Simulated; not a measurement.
**Band-structure calculation, with input and output: SnS**

- system: SnS (8 atoms in the cell)
- method: DFT LDA, scalar-relativistic, plane waves, PAW, no spin polarisation

The structure derives from an entry of the Crystallography Open Database. Figures and captions count atoms from 1; the log counts them from 0 in places.

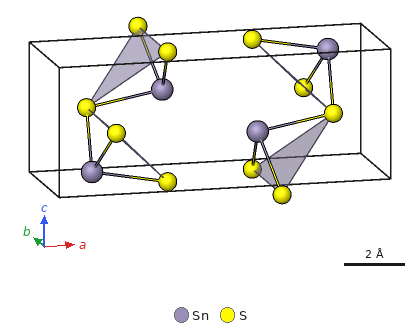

**Figure 1.** The input geometry (polyhedral view of the cell of the calculation, seen slightly off an axis; polyhedra are completed across the faces of the cell).

Results in brief

```json
{"quantity": "outcome", "value": "converged"}
{"quantity": "space group (tolerance 0.01 Å)", "value": "Pnma (62)"}
{"quantity": "electrons treated", "value": "80"}
{"quantity": "free energy", "value": "−26999.8082 eV"}
{"quantity": "Fermi energy", "value": "7.485 eV"}
{"quantity": "gap on the k-point mesh", "value": "0.98 eV"}
{"quantity": "gap on the band path", "value": "0.90 eV"}
{"quantity": "pressure", "value": "−4.27 GPa"}
{"quantity": "largest force (length of the vector)", "value": "0.206 eV/Å"}
{"quantity": "hardware", "value": "2 threads of Intel Xeon @ 2.50GHz (Skylake/Cascade Lake), 64 GiB of memory available, shared host"}
{"quantity": "wall time", "value": "2.7 min (CPU time 5.3 min)"}
{"quantity": "peak memory", "value": "1.4 GiB"}
```

The input
```yaml
crystal:
  lattice:
    - [11.4455091705, 0.0, 0.0]
    - [0.0, 4.0232845669, 0.0]
    - [0.0, 0.0, 4.4542011089]
  atoms:
    - { symbol: Sn, position: [0.1215423555, 0.25, 0.1300059133] }
    - { symbol: Sn, position: [0.3784576445, 0.75, 0.6300059133] }
    - { symbol: Sn, position: [0.6215423555, 0.25, 0.3699940867] }
    - { symbol: Sn, position: [0.8784576445, 0.75, 0.8699940867] }
    - { symbol: S, position: [0.8498958213, 0.25, 0.4774431144] }
    - { symbol: S, position: [0.6501041787, 0.75, 0.9774431144] }
    - { symbol: S, position: [0.3498958213, 0.25, 0.0225568856] }
    - { symbol: S, position: [0.1501041787, 0.75, 0.5225568856] }
basis:
  ecutwfc: 420
kpoints:
  mp_grid: { grid: [4, 8, 6] }
  band_path:
    path:
      - [[0.0, 0.0, 0.0], [0.5, 0.0, 0.0], [0.5, 0.5, 0.0], [0.0, 0.5, 0.0], [0.0, 0.0, 0.0], [0.0, 0.0, 0.5], [0.5, 0.0, 0.5], [0.5, 0.5, 0.5], [0.0, 0.5, 0.5], [0.0, 0.0, 0.5]]
      - [[0.5, 0.0, 0.0], [0.5, 0.0, 0.5]]
      - [[0.0, 0.5, 0.0], [0.0, 0.5, 0.5]]
      - [[0.5, 0.5, 0.0], [0.5, 0.5, 0.5]]
    npoints: 14
hamiltonian:
  xc: lda
scf:
  occupations: { method: gaussian, width: 0.02 }
  n_extra_bands: 20
output:
  forces: true
  stress: true
  eigenvalues: true
  populations: true
  dos: { projected: true, de: 0.02, nscf_kmesh: { grid: [6, 12, 9] } }
  bader: true
  write_density: true
  write_potential: true
  elf: true
  volumetric_format: npy
```

Run as:
```bash
dft run input.yaml --threads 2 --pin off --max-ram 5120MiB --backend cpu --events-out ev --progress --plain --runs-dir out
```

The program's output
```
scf.n_extra_bands = 20 over 40 filled bands (N_el = 80.0): the run solves 60 bands
Engine: dft, x86_64-unknown-linux-gnu
Pseudopotentials: kind: paw
Pseudopotential: Sn, paw, valence charge 14, recommended cutoff 420 eV (normal), Sn.paw
Pseudopotential: S, paw, valence charge 6, recommended cutoff 420 eV (normal), S.paw
Functional definition: SPW92
  exchange = slater_x
  correlation = pw_c
Crystal: 8 atoms, lattice volume = 205.109 Å³
Basis set: ecut = 420 eV, 4001 PW (Γ)
Bands: 60, of which v1, the nominal top of the filled ones, is band 40 counted from 1 (39 counted from 0)
Symmetry: 8 space group operations
Space group: Pnma (ITA 62), of the structure as read, at distance tolerance 5.9e-5 Å
k-points: 60 of 192
Non-local potential: Sn, projectors of the file, l = 0: 2, l = 1: 2, l = 2: 2, l = 3: 2
Non-local potential: S, projectors of the file, l = 0: 2, l = 1: 2, l = 2: 2
PAW form: soft (Blöchl's): semilocal exchange-correlation on the pseudo side does not see the compensation charge
PAW frozen core: Sn, regenerated for the run's functional, and the local potential with it (the file was generated under x = pbe(κ = 0.804, μ = 0.2195149727645171), c = pbe(β = 0.06672455060314922))
PAW frozen core: S, regenerated for the run's functional, and the local potential with it (the file was generated under x = pbe(κ = 0.804, μ = 0.2195149727645171), c = pbe(β = 0.06672455060314922))
PAW one-centre angular grid: Sn, 590 points (default); XC on 64 Gauss nodes
PAW one-centre angular grid: S, 110 points (default); XC on 64 Gauss nodes
Initial density: superposition of atomic densities (neutral atoms: chi_scale 0, normalization atom), corrected by the library's trained network
Initial wavefunctions: pseudopotential atomic-orbital guess
Functional: x = slater, c = lda
SCF iter   1: F=—  HF=-26999.859321 eV  |F-HF|=—  |Δ(HF+E_count)|=         —  Δρ=7.20e-3  dr2=1.60e-1  ethr=1.77e-3  ⟨swp⟩=6.2  Hψ=15455  notcnv=0  defer=450
preconditioner: auto → Resta (q_TF=auto, 2.332 Å⁻¹)  ε∞=2.6  [insulator: Δε(μ)=0.923 eV  Ē_g=18.381 eV  σ=0.020 eV  W_gap=1.00  n_scr=48 (ndim 8)  ℏωp=23.2 eV  f_vac=0.000  D(μ)=0.00/eV (n_scr^D=0)  ε∞_Penn≈2.6]
SCF iter   2: F=—  HF=-26999.821120 eV  |F-HF|=—  |Δ(HF+E_count)|=   3.82e-2  Δρ=3.75e-3  dr2=4.34e-2  ethr=2.00e-4  ⟨swp⟩=2.0  Hψ=4510  notcnv=0  defer=826
SCF iter   3: F=—  HF=-26999.808599 eV  |F-HF|=—  |Δ(HF+E_count)|=   1.25e-2  Δρ=5.80e-4  dr2=1.39e-3  ethr=5.42e-5  ⟨swp⟩=2.0  Hψ=3901  notcnv=0  defer=830
SCF iter   4: F=—  HF=-26999.808274 eV  |F-HF|=—  |Δ(HF+E_count)|=   3.25e-4  Δρ=1.63e-4  dr2=6.62e-5  ethr=1.74e-6  ⟨swp⟩=2.1  Hψ=5117  notcnv=0  defer=830
SCF iter   5: F=—  HF=-26999.808239 eV  |F-HF|=—  |Δ(HF+E_count)|=   3.48e-5  Δρ=3.41e-5  dr2=2.33e-6  ethr=8.28e-8  ⟨swp⟩=2.0  Hψ=5170  notcnv=0  defer=830
SCF iter   6: F=—  HF=-26999.808239 eV  |F-HF|=—  |Δ(HF+E_count)|=   5.76e-7  Δρ=1.27e-5  dr2=4.68e-7  ethr=2.91e-9  ⟨swp⟩=2.0  Hψ=5170  notcnv=0  defer=830
SCF iter   7: F=-26999.808239 eV  HF=-26999.808239 eV  |F-HF|=1.72e-9  |Δ(HF+E_count)|=   1.81e-7  Δρ=2.22e-6  dr2=1.10e-8  ethr=1.25e-10  ⟨swp⟩=18.7  Hψ=31436  notcnv=0
SCF 1 converged in 7 iterations: F = -26999.808239 eV  dr2 = 1.10e-8
  greatest PAW one-centre occupation: 0.993 electrons in one spin orbital (limit 2), on the Sn atom at site 3 (counted from 0), in its partial waves of l = 2
```

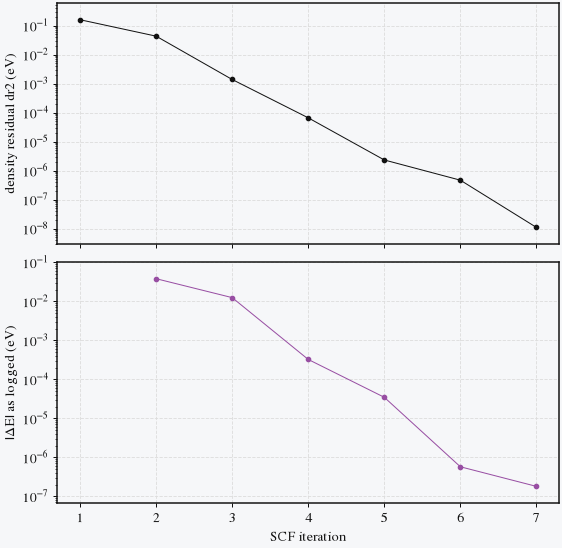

**Figure 2.** Convergence of the self-consistent field: density residual dr2 and size of the energy change against the SCF iteration. The residual falls at every step.

```
NSCF: frozen V_eff on 172 k-points
NSCF: frozen V_eff on 140 k-points
SCF converged after 7 iterations
Free energy (F): -26999.808239 eV
Harris-Foulkes:  -26999.808239 eV  (|F-HF|=1.72e-9)
Internal energy: -26999.808239 eV  (E = F + TS)
E sigma→0 (E₀):  -26999.808239 eV
Fermi energy:    7.484599 eV
--- Per-component energies (eV) ---
  E_band       = -479.412376
  E_kinetic    = 1168.276786
  E_local      = -4530.556494  (includes V_loc(G=0)·N_el)
  E_nonlocal   = 4.752717
  E_hartree    = 2523.151201
  E_xc         = -1900.334175
  E_vxc        = -743.350262  (∫ρ·V_xc dr)
  E_paw        = -18243.862973  (= ΣΔE_a)
  E_vpaw       = -1424.838046  (= ΣTr[D̂ρ^β])
  E_aug_tail   = 0.000005  (compensation charges beyond the density's cutoff)
  E_ewald      = -6023.547687
  E_core_change = 2.312383  (= ΣΔE_core)
  E_smearing   = -0.000000  (= −TS)
  E_closure    = 0.000000  (closes the sum)
  Σ components = -26999.808239   (vs F -26999.808239, Δ=0.00e0)
--- Forces (eV/Å), atoms counted from 1 ---
  atom   1  Sn     0.16547667     0.00000000     0.12262938
  atom   2  Sn    -0.16547667     0.00000000     0.12262938
  atom   3  Sn     0.16547667     0.00000000    -0.12262938
  atom   4  Sn    -0.16547667     0.00000000    -0.12262938
  atom   5  S     -0.09069970     0.00000000     0.10580445
  atom   6  S      0.09069970     0.00000000     0.10580445
  atom   7  S     -0.09069970     0.00000000    -0.10580445
  atom   8  S      0.09069970     0.00000000    -0.10580445
  max |Σ_I F_I| component: 4.16e-17 eV/Å
--- Stress (GPa, compression-positive) ---
       -4.249150       0.000000       0.000000
        0.000000      -4.331821       0.000000
        0.000000       0.000000      -4.228709
  P = ⅓ Tr σ = -4.2699 GPa (-42.699 kbar)
--- Band table (eV; the first three rows and the last of 60) ---
  k-point 0: bands = ["-13.9479", "-13.9348", "-13.9290", "-13.9218", "-13.9198", "-13.9167", "-13.9149", "-13.9112", "-13.9047", "-13.9035", "-13.8987", "-13.8890", "-13.8880", "-13.8870", "-13.8682", "-13.8651", "-13.8578", "-13.8570", "-13.8533", "-13.8473", "-6.2933", "-6.0177", "-5.1049", "-4.6951", "0.0275", "0.9216", "1.8156", "2.4067", "2.5395", "3.7372", "3.9335", "3.9850", "4.0994", "4.2719", "4.9942", "5.1944", "5.4301", "6.0180", "6.4467", "6.6813", "8.1338", "10.0034", "10.0095", "10.0112", "10.3945", "10.8440", "11.0325", "11.8888", "12.0461", "12.3348", "12.5108", "13.1593", "13.1885", "13.6322", "14.0042", "14.4422", "14.5032", "15.3699", "15.4776", "15.7347"]
  k-point 1: bands = ["-13.9461", "-13.9339", "-13.9296", "-13.9222", "-13.9209", "-13.9169", "-13.9168", "-13.9120", "-13.9020", "-13.9003", "-13.8977", "-13.8885", "-13.8884", "-13.8862", "-13.8680", "-13.8643", "-13.8578", "-13.8570", "-13.8548", "-13.8480", "-6.1766", "-5.9088", "-5.1063", "-4.7375", "-0.2963", "0.7226", "1.2701", "1.8965", "2.5362", "3.9703", "4.0813", "4.4040", "4.4308", "4.6961", "5.0578", "5.4515", "5.5447", "6.1187", "6.4692", "6.6786", "8.2883", "9.1499", "10.0182", "10.0802", "10.2255", "10.2923", "11.3027", "11.4274", "11.4320", "12.1227", "12.4490", "12.5581", "13.2408", "13.7319", "13.8702", "14.4300", "14.5063", "15.1433", "15.5097", "16.0563"]
  k-point 2: bands = ["-13.9416", "-13.9318", "-13.9313", "-13.9240", "-13.9228", "-13.9206", "-13.9173", "-13.9143", "-13.8957", "-13.8953", "-13.8933", "-13.8898", "-13.8884", "-13.8852", "-13.8668", "-13.8625", "-13.8601", "-13.8579", "-13.8550", "-13.8498", "-5.8617", "-5.6132", "-5.1891", "-4.9054", "-0.6873", "0.1915", "0.4537", "1.1640", "2.9160", "4.2399", "4.4748", "4.7521", "5.1102", "5.1276", "5.1982", "5.4152", "5.8317", "6.5867", "6.5895", "6.9933", "8.2675", "8.9159", "8.9665", "9.5227", "9.5584", "10.0278", "10.3023", "10.7843", "11.2271", "11.5054", "12.0320", "12.7490", "13.6586", "14.1615", "14.7072", "14.8420", "15.0019", "15.0829", "15.8232", "15.9493"]
  k-point 59: bands = ["-13.9446", "-13.9446", "-13.9446", "-13.9446", "-13.9087", "-13.9087", "-13.9087", "-13.9087", "-13.8941", "-13.8941", "-13.8941", "-13.8941", "-13.8755", "-13.8755", "-13.8755", "-13.8755", "-13.8491", "-13.8491", "-13.8491", "-13.8491", "-4.8790", "-4.8790", "-4.8790", "-4.8790", "0.4284", "0.4284", "0.4284", "0.4284", "2.8027", "2.8027", "2.8027", "2.8027", "3.5510", "3.5510", "3.5510", "3.5510", "5.6315", "5.6315", "5.6315", "5.6315", "9.8008", "9.8008", "9.8008", "9.8008", "11.4439", "11.4439", "11.4439", "11.4439", "13.3320", "13.3320", "13.3320", "13.3320", "14.1375", "14.1375", "14.1375", "14.1375", "16.6209", "16.6209", "16.6209", "16.6209"]
--- Löwdin populations: 8 sites ---
  site symbol       q [e]
     0     Sn     13.5957
     1     Sn     13.5957
     2     Sn     13.5957
     3     Sn     13.5957
     4      S      6.3360
     5      S      6.3360
     6      S      6.3360
     7      S      6.3360
  spilling = 0.003414 (of n_electrons = 80.000000)
--- Bader charges: 8 sites ---
  site symbol  charge [e]  shift [e]
     0     Sn      0.9050     0.0008
     1     Sn      0.9050     0.0008
     2     Sn      0.9050     0.0008
     3     Sn      0.9050     0.0008
     4      S     -0.9050     0.0008
     5      S     -0.9050     0.0008
     6      S     -0.9050     0.0008
     7      S     -0.9050     0.0008
  estimated error of the sums over rays = 2.6e-4 e
```

File bader_charges.tsv
```
# site	symbol	x_ang	y_ang	z_ang	partial_charge_e	electrons	volume_ang3	relative_density_drop	shared_charge_e	partial_wave_shift_e
# quadrature_error_electrons = 2.6e-4
0	Sn	1.3911	1.0058	0.5791	0.90504	49.09496	24.23	-	0.90504	0.00077
1	Sn	4.3316	3.0175	2.8062	0.90504	49.09496	24.23	-	0.90504	0.00077
2	Sn	7.1139	1.0058	1.6480	0.90503	49.09497	24.23	-	0.90503	0.00077
3	Sn	10.0544	3.0175	3.8751	0.90504	49.09496	24.23	-	0.90504	0.00077
4	S	9.7275	1.0058	2.1266	-0.90503	16.90503	27.05	-	-0.90503	0.00077
5	S	7.4408	3.0175	4.3537	-0.90504	16.90504	27.05	-	-0.90504	0.00077
6	S	4.0047	1.0058	0.1005	-0.90503	16.90503	27.05	-	-0.90503	0.00077
7	S	1.7180	3.0175	2.3276	-0.90504	16.90504	27.05	-	-0.90504	0.00077
```

File populations.tsv
```
# site	symbol	l	j	q
# orbitals = lowdin
# n_electrons = 80.000000
# spilling = 0.003414
0	Sn	0_5S	-	1.813051
0	Sn	1_5P	-	1.785758
0	Sn	2_4D	-	9.996865
1	Sn	0_5S	-	1.813051
1	Sn	1_5P	-	1.785758
1	Sn	2_4D	-	9.996865
2	Sn	0_5S	-	1.813051
2	Sn	1_5P	-	1.785758
2	Sn	2_4D	-	9.996865
3	Sn	0_5S	-	1.813051
3	Sn	1_5P	-	1.785758
3	Sn	2_4D	-	9.996865
4	S	0_3S	-	1.775643
4	S	1_3P	-	4.560402
5	S	0_3S	-	1.775643
5	S	1_3P	-	4.560402
6	S	0_3S	-	1.775643
6	S	1_3P	-	4.560402
7	S	0_3S	-	1.775643
7	S	1_3P	-	4.560402
```

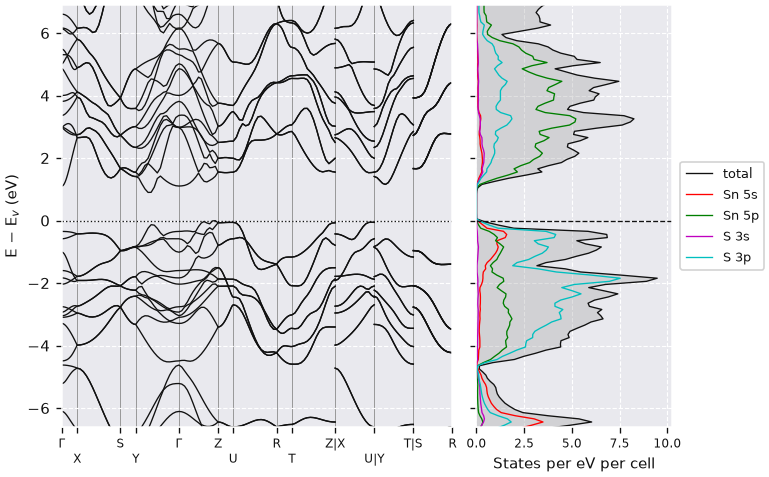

**Figure 3.** Band structure along Γ–X–S–Y–Γ–Z–U–R–T–Z|X–U|Y–T|S–R and density of states (projected on Löwdin-orthogonalised atomic shells), with energies from the valence-band top. There is a gap of 0.90 eV on this path, indirect, from between Γ and Z to between Y and Γ.

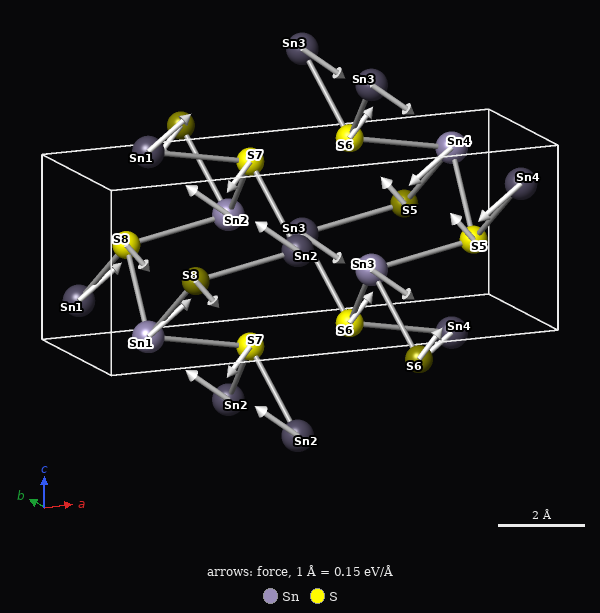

**Figure 4.** Forces on the atoms as white arrows (ball-and-stick view of the cell of the calculation, seen slightly off an axis; neighbours outside the cell are drawn fainter; atoms are numbered from 1 in the order of the input). The largest act on all 4 Sn atoms (0.21 eV/Å); all 4 S atoms (0.14 eV/Å). The geometry is not a stationary point of this energy.

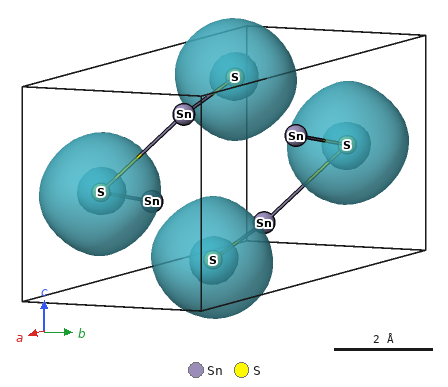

**Figure 5.** Isosurface of the ELF at 0.65 (cyan), seen slightly off an axis. Core shells and regions of very low density are left out. Sticks mark near contacts. The outline is the cell set on symmetry axes. Profiles from the grid: Sn–S (2.66 Å): the ELF is about 0.50 at the midpoint. The plotted fields are those of the smooth pseudo-waves, so they aren't physical inside the PAW spheres.

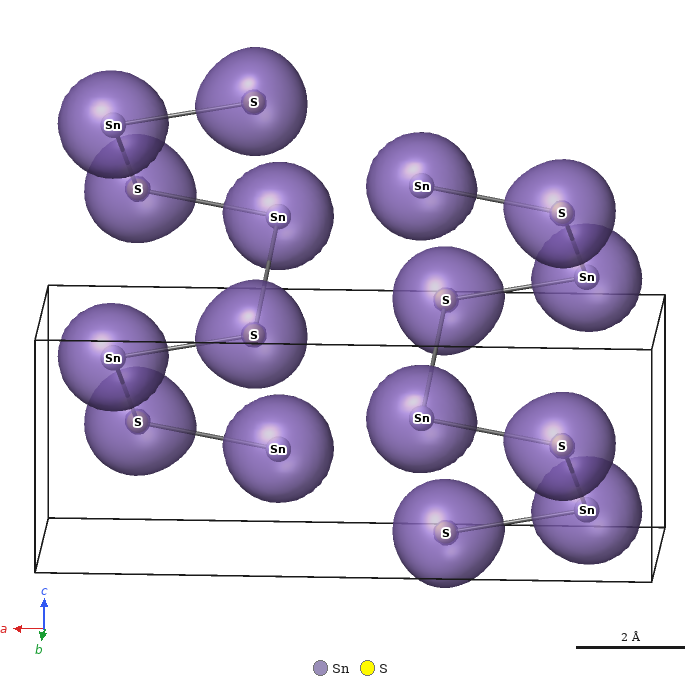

**Figure 6.** Isosurface of the valence pseudo-density at 0.5 e/Å³ (purple), seen at an oblique angle. Sticks mark near contacts. The outline is the cell set on symmetry axes. At this value the density breaks into separate islands; it holds about 70 % of the electrons treated as valence (semicore included). It is pinched off along the Sn–S (2.66 Å) contacts. On the grid the lowest density along these lines, outside the cores, is 0.37 e/Å³ (Sn–S, 2.66 Å).

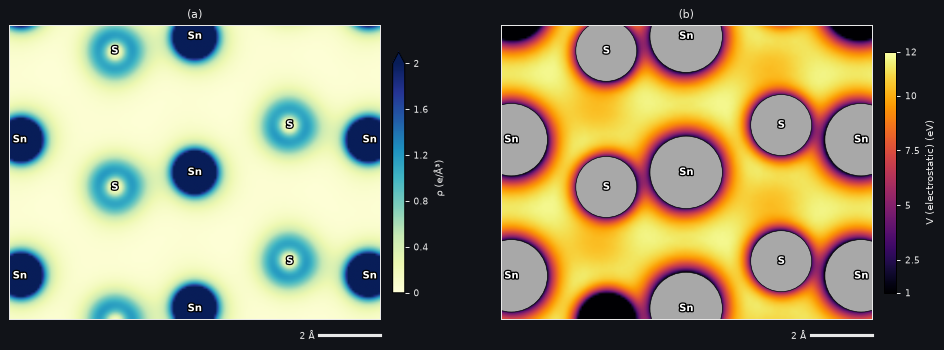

**Figure 7.** (a) valence charge density (pseudo); (b) electrostatic potential energy of an electron on the (010) plane of the conventional cell. Grey discs, where drawn, cover atomic cores. Sn–S (2.66 Å): ρ is about 0.37 e/Å³ halfway. Away from the nuclei the density in this plane falls to 0.02 e/Å³ at its lowest. Outside the cores the potential energy rises away from the atoms and is highest about 2.0 Å from the nearest atoms; outside the discs it spans about 10 eV, and its zero is arbitrary.
